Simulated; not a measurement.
System: interstitial (added O) in SnO₂.

Starting cell:
```xyz
6
Lattice="4.8272 0.0000 0.0000 0.0000 4.8272 0.0000 0.0000 0.0000 3.2382" Properties=species:S:1:pos:R:3 pbc="T T T"
Sn    2.4136    2.4136    1.6191
Sn    0.0000    0.0000    0.0000
O     0.9336    3.8936    1.6191
O     3.8936    0.9336    1.6191
O     1.4800    1.4800    0.0000
O     3.3472    3.3472    0.0000
```

How it was computed, with an electronic-structure code: charge states of a point defect in a periodic supercell, each relaxed, energies over the elements' standard states with the Fermi level at the host's valence band top, point-charge and potential alignment terms added, no band filling term, levels over that top; plane waves with PAW datasets; energies extrapolated to zero smearing. Level: PBE, allowed.

```json
{"setting": "host atoms in supercell", "value": "48"}
{"setting": "wave cutoff", "value": "420 eV"}
{"setting": "k mesh", "value": "2×2×2"}
{"setting": "occupations", "value": "Gaussian"}
{"setting": "smearing width", "value": "0.01 eV"}
{"setting": "k shift", "value": "(0.5, 0.5, 0.5) (mesh steps)"}
{"setting": "start displacement", "value": "0 Å"}
{"setting": "defect kind", "value": "interstitial"}
{"setting": "added element", "value": "O"}
{"setting": "defect place", "value": "(0.15, 0.35, 0.5) (fraction of the host cell vector)"}
{"setting": "host gap", "value": "0.681 eV"}
{"setting": "static dielectric xx yy zz", "value": "(14.02, 14.02, 10.89)"}
```

What does the calculation give for the formation energy of each charge state against the Fermi level?

Charge 0 is the lowest at every Fermi level in the gap, so no transition level lies inside it. The lowest state is 0 at the valence band top, 0 at mid-gap and 0 at the conduction band bottom, 0.68 eV higher. With the Fermi level at mid-gap the formation energy is 4.2 eV against the elements' standard states.

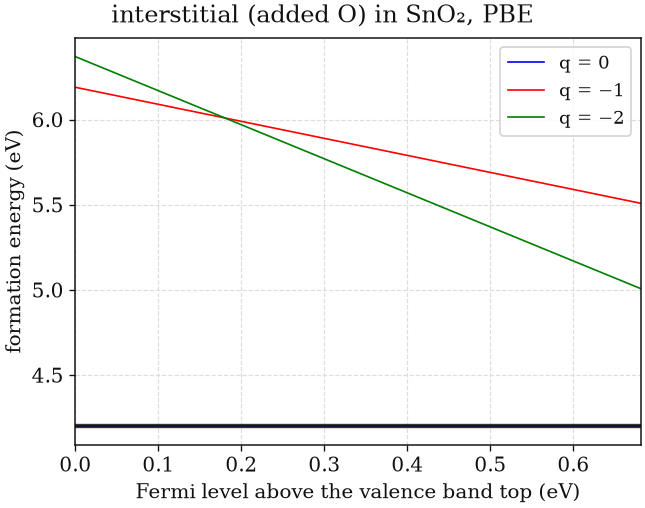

The thick line follows the lowest charge state; the axis spans the host's computed gap.

Caveats: charged cell in a neutralising background; coarse k mesh; fractional moment from partly filled bands; narrow smearing for a metal; potential alignment in doubt; small supercell; symmetry that the supercell leaves at the site kept.

Wall-clock times: PBE single point (48 atoms), 5.1 s; PBE relaxation (3 runs, 49 atoms), 2 to 4.3 min each. They ran on 4 threads of Intel Xeon 6975P-C (Granite Rapids). Launch command: `dft run input.yaml --threads 4 --pin off --max-ram 6144MiB --backend cpu --events-out ev --progress --plain --runs-dir out`. The times give a sense of scale, and aren't a controlled comparison. The machines were shared, so the times are rough. The program was a development build.
